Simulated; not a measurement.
# Geometry relaxation, with input and output: HfO$_{2}$ (part 1 of 3)

The run: geometry relaxation of HfO$_{2}$ (24 atoms in the cell). Method and program: DFT, PBE, plane-wave PAW, default files, scalar-relativistic, no spin polarisation.

The structure derives from an entry of the Crystallography Open Database. It belongs to a series of runs on one base structure; here: ions relaxed at fixed cell. Figures and captions count atoms from 1; the log counts them from 0 in places.

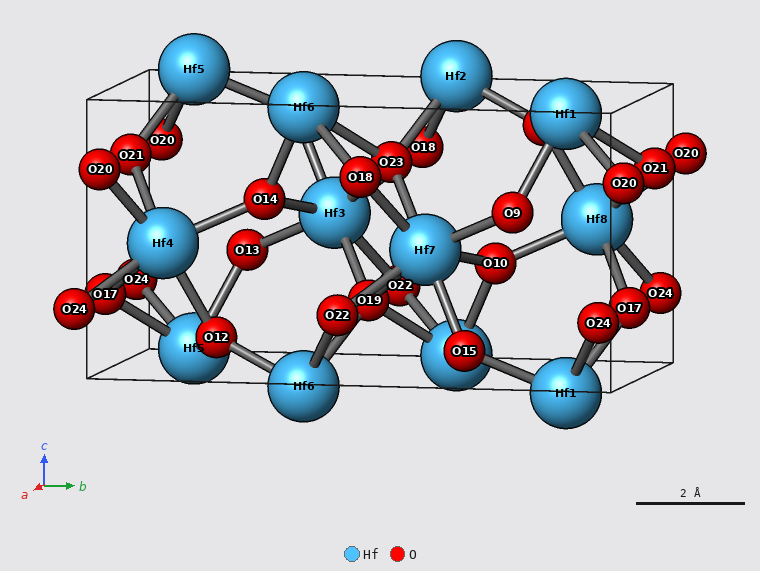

Fig. 1: The structure as given in the input (ball-and-stick view of the cell of the calculation, seen slightly off an axis; atoms are numbered from 1 in the order of the input).

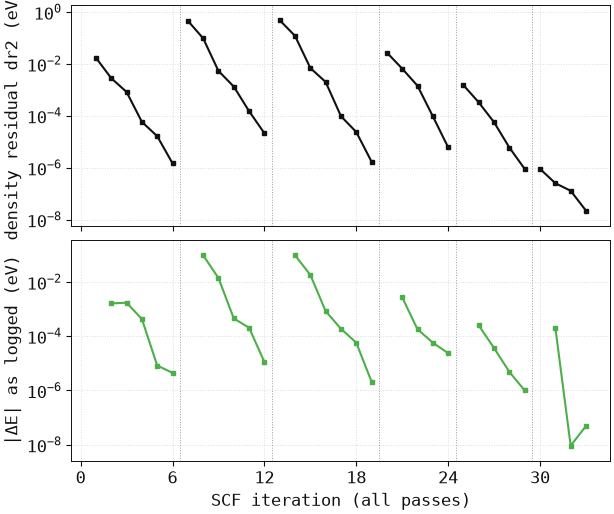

Fig. 2: Convergence of the self-consistent field: density residual dr2 and size of the energy change against the SCF iteration. The dotted lines part the SCF passes of the relaxation: geometry steps, rejected trials and re-solves on a re-selected basis. The 6 passes take 4 to 7 iterations each, 33 in all.

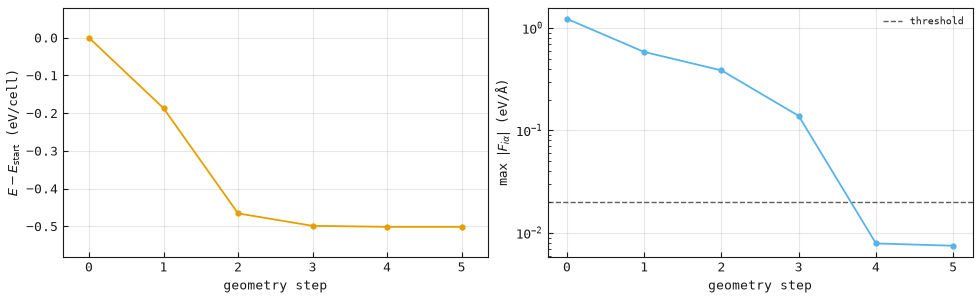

Fig. 3: Progress of the relaxation, step by step (the first geometry is step 0 here and step 1 in the log).

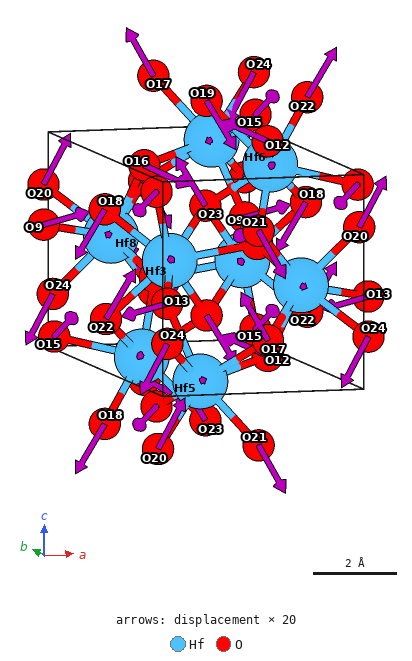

Fig. 4: The starting structure with the displacements as pink arrows, magnified 20 times (ball-and-stick view of the cell of the calculation, with bonded neighbours outside it, seen slightly off an axis). Over 5 geometry steps the energy falls by 0.501 eV per cell of the calculation. Largest force component: 1.2 eV/Å at the start, 0.0075 eV/Å at the end. The largest moves, 0.071 Å, are those of 16 atoms (O9, O10, O11, O12 and others). Largest moves by element: O 0.071 Å, Hf 0.009 Å. The cell doesn't change. Among the contacts that change: Hf1–O24 2.203 → 2.143 Å, Hf1–O17 2.124 → 2.181 Å, Hf1–O9 2.094 → 2.112 Å, Hf1–O16 2.183 → 2.166 Å. Among the angles that change: Hf1–O21–Hf5 104.5° → 101.7°, Hf4–O21–Hf8 105.3° → 107.9°, Hf5–O21–Hf8 108.9° → 106.8°. The space group stays Pbca (No. 61). (Atoms are counted from 1 in the order of the input.)

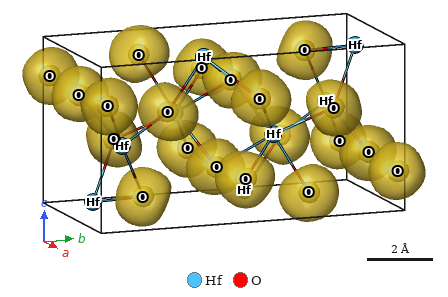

Fig. 5: Isosurface of the ELF at 0.65 (yellow), seen slightly off an axis. Only the valence region is drawn (cores and ρ < 0.01 e/Å³ removed). Sticks mark near contacts. The outline is the cell set on symmetry axes. Profiles from the grid: Hf–O (2.04 Å): the ELF peaks at about 0.85 in the valence shell of O, 0.6 Å from its nucleus, and drops to about 0.20 between the two atoms. Hf–O (2.11 Å): the ELF peaks at about 0.85 in the valence shell of O, 0.6 Å from its nucleus, and drops to about 0.20 between the two atoms. The fields are those of the smooth PAW valence density.

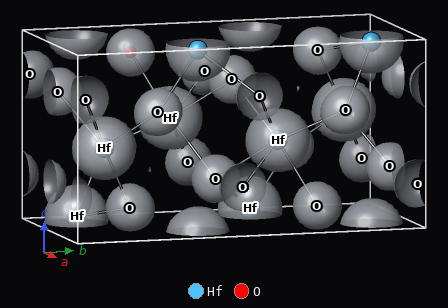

Fig. 6: Isosurface of the valence pseudo-density at 1.5 e/Å³ (grey), seen slightly off an axis. Sticks mark near contacts. The outline is the cell set on symmetry axes. At this value the density breaks into separate islands; it holds about 75 % of the electrons treated as valence (semicore included). It is pinched off along the Hf–O (2.04 Å), Hf–O (2.11 Å), Hf–O (2.17 Å) and Hf–O (2.22 Å) contacts. On the grid the lowest density along these lines, outside the cores, is 0.8 e/Å³ (Hf–O, 2.04 Å), 0.67 e/Å³ (Hf–O, 2.11 Å), 0.58 e/Å³ (Hf–O, 2.17 Å) and 0.52 e/Å³ (Hf–O, 2.22 Å).

The input that produced these results follows, with the program's output.

Input file
```yaml
crystal:
  lattice:
    - [5.0598, 0.0, 0.0]
    - [0.0, 10.0172, 0.0]
    - [0.0, 0.0, 5.2276]
  atoms:
    - { symbol: Hf, position: [0.7466, 0.8841, 0.9656] }
    - { symbol: Hf, position: [0.2466, 0.6159, 0.0344] }
    - { symbol: Hf, position: [0.2534, 0.3841, 0.5344] }
    - { symbol: Hf, position: [0.7534, 0.1159, 0.4656] }
    - { symbol: Hf, position: [0.2534, 0.1159, 0.0344] }
    - { symbol: Hf, position: [0.7534, 0.3841, 0.9656] }
    - { symbol: Hf, position: [0.7466, 0.6159, 0.4656] }
    - { symbol: Hf, position: [0.2466, 0.8841, 0.5344] }
    - { symbol: O, position: [0.862, 0.796, 0.62] }
    - { symbol: O, position: [0.362, 0.704, 0.38] }
    - { symbol: O, position: [0.138, 0.296, 0.88] }
    - { symbol: O, position: [0.638, 0.204, 0.12] }
    - { symbol: O, position: [0.138, 0.204, 0.38] }
    - { symbol: O, position: [0.638, 0.296, 0.62] }
    - { symbol: O, position: [0.862, 0.704, 0.12] }
    - { symbol: O, position: [0.362, 0.796, 0.88] }
    - { symbol: O, position: [0.51, 0.977, 0.25] }
    - { symbol: O, position: [0.01, 0.523, 0.75] }
    - { symbol: O, position: [0.49, 0.477, 0.25] }
    - { symbol: O, position: [0.99, 0.023, 0.75] }
    - { symbol: O, position: [0.49, 0.023, 0.75] }
    - { symbol: O, position: [0.99, 0.477, 0.25] }
    - { symbol: O, position: [0.51, 0.523, 0.75] }
    - { symbol: O, position: [0.01, 0.977, 0.25] }
kpoints:
  mp_grid: { grid: [5, 3, 5] }
scf:
  occupations: { method: fermi_dirac, width: 0.02 }
hamiltonian:
  xc: pbe
  pseudopotentials: { kind: paw }
output:
  forces: true
  stress: true
  populations: true
  efg:
    quadrupole_moments_barn: { Hf: 3.365, O: -0.02558 }
    contact_densities: true
  write_density: true
  write_potential: true
  elf: true
  volumetric_format: npy
relax:
  f_tol: 0.02
  max_steps: 60
```

Launched with:
```bash
dft run input.yaml --threads 4 --pin off --max-ram 8192MiB --backend cpu --events-out ev --progress --plain --runs-dir out
```

The program's output
```
Warning: output.stress: scf.convergence.dr2_threshold = 1e-7 eV (the SCF's general default) is looser than the 2.4e-9 eV advised for a printed stress (1e-10 eV for each atom of the cell: 24). What an SCF threshold leaves in a stress goes as its square root, and in the free energy as the threshold itself, and one threshold admits the most on a small cell: of the crystals measured, under no hybrid functional and no lock of the moments, on runs that ended without the residual-converged pass, on stresses that held no estimate of that error, the worst erred by over 100 MPa in a component at 1e-7 eV an atom and by under 5 at 1e-10. Every solve of this run answers to scf.convergence.dr2_threshold, and the tensor of one is reported: a single SCF on the reported geometry and on this run's grids (its basis.xc_grid and basis.ecutrho_ratio typed), with scf.convergence.dr2_threshold at 2.4e-9 eV or tighter, prints it and tightens no other solve. Else set scf.convergence.dr2_threshold to 2.4e-9 eV or tighter. The threshold is an SCF's pass mark: one that does not reach it within its budget of iterations ends unconverged, or closes short of it on a stop that the run arms, and scf.convergence.dr2_threshold's page says what that costs each kind of run
Hf: output.efg is read without spin–orbit coupling, which moves field gradients at and beside such atoms by some per cent and up to a factor of two; PAW files take it under magnetization.noncollinear and magnetization.spin_orbit
Engine: dft, x86_64-unknown-linux-gnu
Pseudopotentials: kind: paw
Pseudopotential: Hf, paw, valence charge 26, recommended cutoff 420 eV (normal), Hf.paw
Pseudopotential: O, paw, valence charge 6, recommended cutoff 420 eV (normal), O.paw
Functional definition: PBE
  parameter kappa = 0.804
  parameter beta = 0.06672455060314922
  exchange = pbe_x(kappa = kappa, mu = beta*pi^2/3)
  correlation = pbe_c(beta = beta)
Crystal: 24 atoms, lattice volume = 264.961 Å³
Basis set: ecut = 420 eV, 5213 PW (Γ), exchange–correlation on 72×144×72 points (8 copies of the dense FFT grid, shifted against one another)
Bands: 183, of which v1, the nominal top of the filled ones, is band 152 counted from 1 (151 counted from 0)
Symmetry: 8 space group operations
Space group: Pbca (ITA 61), of the structure as read, at distance tolerance 6.4e-5 Å
k-points: 18 of 75
Non-local potential: Hf, projectors of the file, l = 0: 3, l = 1: 2, l = 2: 2, l = 3: 3
Non-local potential: O, projectors of the file, l = 0: 2, l = 1: 2, l = 2: 1
PAW form: soft (Blöchl's): semilocal exchange-correlation on the pseudo side does not see the compensation charge
PAW one-centre angular grid: Hf, 590 points (default); XC on 64 Gauss nodes
PAW one-centre angular grid: O, 110 points (default); XC on 64 Gauss nodes
Initial density: superposition of atomic densities (neutral atoms: chi_scale 0, normalization atom), corrected by the library's trained network
Initial wavefunctions: pseudopotential atomic-orbital guess
Functional: x = pbe(κ = 0.804, μ = 0.2195149727645171), c = pbe(β = 0.06672455060314922)
SCF iter   1: F=—  HF=-134892.264386 eV  |F-HF|=—  |Δ(HF+E_count)|=         —  Δρ=3.18e-3  dr2=1.72e-2  ethr=1.77e-3  ⟨swp⟩=5.6  Hψ=9967  notcnv=0  defer=221
preconditioner: auto → Resta (q_TF=auto, 2.792 Å⁻¹)  ε∞=5.6  [insulator: Δε(μ)=4.363 eV  Ē_g=18.114 eV  σ=0.020 eV  W_gap=1.00  n_scr=104 (ndim 8)  ℏωp=38.7 eV  f_vac=0.024  D(μ)=0.00/eV (n_scr^D=0)  ε∞_Penn≈5.6]
SCF iter   2: F=—  HF=-134892.266007 eV  |F-HF|=—  |Δ(HF+E_count)|=   1.62e-3  Δρ=1.59e-3  dr2=2.81e-3  ethr=5.67e-6  ⟨swp⟩=2.0  Hψ=6116  notcnv=0  defer=431
SCF iter   3: F=—  HF=-134892.267723 eV  |F-HF|=—  |Δ(HF+E_count)|=   1.72e-3  Δρ=6.90e-4  dr2=8.29e-4  ethr=9.26e-7  ⟨swp⟩=2.1  Hψ=4240  notcnv=0  defer=431
SCF iter   4: F=—  HF=-134892.268153 eV  |F-HF|=—  |Δ(HF+E_count)|=   4.30e-4  Δρ=1.41e-4  dr2=5.84e-5  ethr=2.73e-7  ⟨swp⟩=2.0  Hψ=5389  notcnv=0  defer=431
SCF iter   5: F=—  HF=-134892.268161 eV  |F-HF|=—  |Δ(HF+E_count)|=   8.31e-6  Δρ=8.69e-5  dr2=1.64e-5  ethr=1.92e-8  ⟨swp⟩=2.1  Hψ=5536  notcnv=0  defer=431
SCF iter   6: F=-134892.268157 eV  HF=-134892.268157 eV  |F-HF|=6.40e-7  |Δ(HF+E_count)|=   4.45e-6  Δρ=2.67e-5  dr2=1.48e-6  ethr=3.29e-9  ⟨swp⟩=10.6  Hψ=30760  notcnv=0
SCF 1 converged in 6 iterations: F = -134892.268157 eV  dr2 = 1.48e-6
  greatest PAW one-centre occupation: 0.999 electrons in one spin orbital (limit 2), on the Hf atom at site 6 (counted from 0), in its partial waves of l = 0
relax step   1: F+E_penalty+E_count = -134892.26815750 eV  Δ(F+E_penalty+E_count) = +0.000e0 eV  max|allowed force component| = 1.229e0 eV/Å  Δτ_max = 0.0000 Å  (6 SCF iters, dr2 threshold 1.00e-5 eV, accepted)
Initial density: handed on by an earlier stage of this run
Initial wavefunctions: those handed on with the density
iter 1 solved again at ethr=1.51e-4 eV; its pass at ethr=3.10e-3 eV (dr2=4.60e-1 eV) is discarded
SCF iter   1: F=—  HF=-134892.565743 eV  |F-HF|=—  |Δ(HF+E_count)|=         —  Δρ=2.02e-2  dr2=4.59e-1  ethr=1.51e-4  ⟨swp⟩=1.2  Hψ=11495  notcnv=0  defer=448
preconditioner: auto → Resta (q_TF=auto, 2.792 Å⁻¹)  ε∞=5.6  [insulator: Δε(μ)=4.232 eV  Ē_g=18.141 eV  σ=0.020 eV  W_gap=1.00  n_scr=104 (ndim 8)  ℏωp=38.7 eV  f_vac=0.024  D(μ)=0.00/eV (n_scr^D=0)  ε∞_Penn≈5.6]
SCF iter   2: F=—  HF=-134892.468696 eV  |F-HF|=—  |Δ(HF+E_count)|=   9.70e-2  Δρ=1.02e-2  dr2=9.70e-2  ethr=1.51e-4  ⟨swp⟩=2.1  Hψ=5550  notcnv=0  defer=448
SCF iter   3: F=—  HF=-134892.454696 eV  |F-HF|=—  |Δ(HF+E_count)|=   1.40e-2  Δρ=2.03e-3  dr2=5.35e-3  ethr=3.19e-5  ⟨swp⟩=3.0  Hψ=5650  notcnv=0  defer=450
SCF iter   4: F=—  HF=-134892.455148 eV  |F-HF|=—  |Δ(HF+E_count)|=   4.52e-4  Δρ=8.14e-4  dr2=1.34e-3  ethr=1.76e-6  ⟨swp⟩=2.0  Hψ=5143  notcnv=0  defer=450
SCF iter   5: F=—  HF=-134892.454942 eV  |F-HF|=—  |Δ(HF+E_count)|=   2.05e-4  Δρ=2.61e-4  dr2=1.51e-4  ethr=4.42e-7  ⟨swp⟩=2.0  Hψ=4859  notcnv=0  defer=450
SCF iter   6: F=-134892.454930 eV  HF=-134892.454931 eV  |F-HF|=8.12e-7  |Δ(HF+E_count)|=   1.12e-5  Δρ=8.70e-5  dr2=2.13e-5  ethr=3.11e-8  ⟨swp⟩=9.9  Hψ=29023  notcnv=0
SCF 2 converged in 6 iterations: F = -134892.454930 eV  dr2 = 2.13e-5
[... from here on the iterations of each SCF are left out, up to the last one ...]
relax step   2: F+E_penalty+E_count = -134892.45493020 eV  Δ(F+E_penalty+E_count) = -1.868e-1 eV  max|allowed force component| = 5.840e-1 eV/Å  Δτ_max = 0.1109 Å  (6 SCF iters, dr2 threshold 9.45e-5 eV, accepted)
preconditioner: auto → Resta (q_TF=auto, 2.792 Å⁻¹)  ε∞=5.5  [insulator: Δε(μ)=4.353 eV  Ē_g=18.174 eV  σ=0.020 eV  W_gap=1.00  n_scr=104 (ndim 8)  ℏωp=38.7 eV  f_vac=0.027  D(μ)=0.00/eV (n_scr^D=0)  ε∞_Penn≈5.5]
SCF 3 converged in 7 iterations: F = -134892.733871 eV  dr2 = 1.70e-6
relax step   3: F+E_penalty+E_count = -134892.73387120 eV  Δ(F+E_penalty+E_count) = -2.789e-1 eV  max|allowed force component| = 3.861e-1 eV/Å  Δτ_max = 0.1195 Å  (7 SCF iters, dr2 threshold 2.13e-5 eV, accepted)
preconditioner: auto → Resta (q_TF=auto, 2.792 Å⁻¹)  ε∞=5.5  [insulator: Δε(μ)=4.287 eV  Ē_g=18.166 eV  σ=0.020 eV  W_gap=1.00  n_scr=104 (ndim 8)  ℏωp=38.7 eV  f_vac=0.030  D(μ)=0.00/eV (n_scr^D=0)  ε∞_Penn≈5.5]
SCF 4 converged in 5 iterations: F = -134892.766784 eV  dr2 = 6.10e-6
relax step   4: F+E_penalty+E_count = -134892.76678443 eV  Δ(F+E_penalty+E_count) = -3.291e-2 eV  max|allowed force component| = 1.387e-1 eV/Å  Δτ_max = 0.0437 Å  (5 SCF iters, dr2 threshold 3.36e-5 eV, accepted)
preconditioner: auto → Resta (q_TF=auto, 2.792 Å⁻¹)  ε∞=5.5  [insulator: Δε(μ)=4.334 eV  Ē_g=18.168 eV  σ=0.020 eV  W_gap=1.00  n_scr=104 (ndim 8)  ℏωp=38.7 eV  f_vac=0.028  D(μ)=0.00/eV (n_scr^D=0)  ε∞_Penn≈5.5]
SCF 5 converged in 5 iterations: F = -134892.769430 eV  dr2 = 8.97e-7
relax step   5: F+E_penalty+E_count = -134892.76942954 eV  Δ(F+E_penalty+E_count) = -2.645e-3 eV  max|allowed force component| = 7.888e-3 eV/Å  Δτ_max = 0.0062 Å  (5 SCF iters, dr2 threshold 2.48e-6 eV, accepted)
iter 1 solved again at ethr=2.96e-10 eV; its pass at ethr=3.10e-3 eV (dr2=8.99e-7 eV) is discarded
SCF iter   1: F=—  HF=-134892.769226 eV  |F-HF|=—  |Δ(HF+E_count)|=         —  Δρ=1.79e-5  dr2=8.98e-7  ethr=2.96e-10  ⟨swp⟩=1.0  Hψ=7740  notcnv=0  defer=440
preconditioner: auto → Resta (q_TF=auto, 2.792 Å⁻¹)  ε∞=5.5  [insulator: Δε(μ)=4.330 eV  Ē_g=18.167 eV  σ=0.020 eV  W_gap=1.00  n_scr=104 (ndim 8)  ℏωp=38.7 eV  f_vac=0.028  D(μ)=0.00/eV (n_scr^D=0)  ε∞_Penn≈5.5]
SCF iter   2: F=—  HF=-134892.769430 eV  |F-HF|=—  |Δ(HF+E_count)|=   2.04e-4  Δρ=9.17e-6  dr2=2.53e-7  ethr=2.95e-10  ⟨swp⟩=2.0  Hψ=5590  notcnv=0  defer=440
SCF iter   3: F=—  HF=-134892.769430 eV  |F-HF|=—  |Δ(HF+E_count)|=   9.20e-9  Δρ=6.04e-6  dr2=1.29e-7  ethr=3.29e-11  ⟨swp⟩=8.1  Hψ=21194  notcnv=0
SCF iter   4: F=-134892.769430 eV  HF=-134892.769430 eV  |F-HF|=1.01e-8  |Δ(HF+E_count)|=   4.87e-8  Δρ=2.61e-6  dr2=2.22e-8  ethr=3.29e-11  ⟨swp⟩=7.7  Hψ=20518  notcnv=0
SCF 6 converged in 4 iterations: F = -134892.769430 eV  dr2 = 2.22e-8
  greatest PAW one-centre occupation: 0.999 electrons in one spin orbital (limit 2), on the Hf atom at site 5 (counted from 0), in its partial waves of l = 0
```

Timing: the run behind this (24 atoms in its input) took 38 s on 4 threads of AMD EPYC 9R45 (Zen 5), with a peak memory of 1.7 GiB. The host was shared, so the time is rough. The program was a development build.
